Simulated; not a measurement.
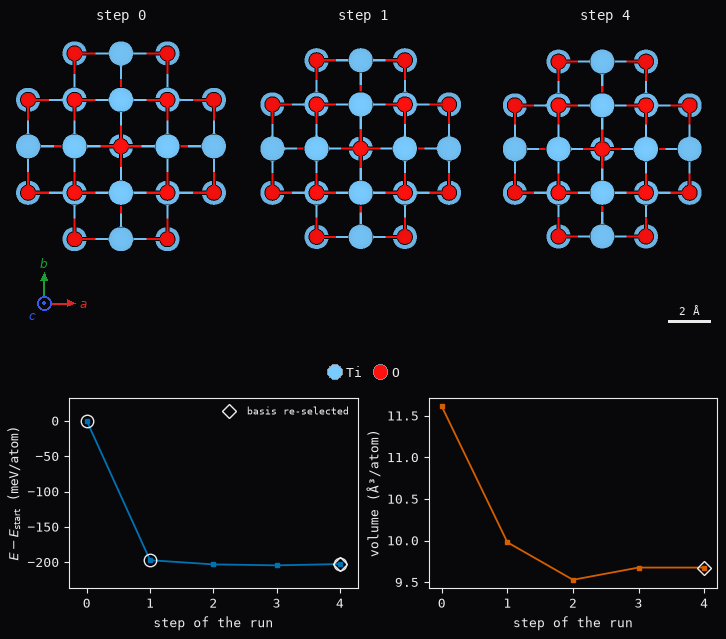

Frames of a relaxation of solid TiO (a generated structure, set up in Fm-3m) (coarse preliminary run), marked on the history of the run. Style: ball-and-stick. Shown: the conventional cell (4 times the calculation's cell), along the c axis. Lengths and directions refer to the drawn axes.

Case: S → O, Zr → Ti on all its sites, cell and atoms relaxed.

These are results of DFT r2SCAN, scalar-relativistic, plane waves, PAW, not measurements. (plane-wave cutoff 500 eV; k-point mesh 8 × 8 × 8; occupations gaussian; smearing width 0.1 eV; collinear spin; cell and atoms relaxed; force threshold 0.05 eV/Å; at most 60 steps)

> Describe the path.

No atom moves by more than 0.005 Å relative to the cell. The drawn cell changes as follows: a = b = c 4.529 → 4.262 Å (−5.9 %); the volume changes by −16.7 %. Near-neighbour distances that change, for instance: Ti–Ti 3.202 → 3.013 Å, O–Ti 2.264 → 2.131 Å. The space group stays Fm-3m (No. 225). After 3 accepted moves (4 points after the start) the energy has fallen by 203 meV per atom. All forces vanish by symmetry, so only the cell relaxes. The pressure goes from −27.81 to −0.17 GPa. At 1 point the geometry stayed and the basis and grid were re-selected for the new cell (energy shift of 1.8 meV per atom at most each time). The run took 24 s on 1 thread of Arm Neoverse V2, with other jobs on the host, peak memory 0.36 GiB. Energy changes below include the shifts from bases selected anew. From step 0 to 1: volume −14.1 %, energy −197 meV per atom. From step 1 to 4: volume −3.0 %, energy −5.5 meV per atom.
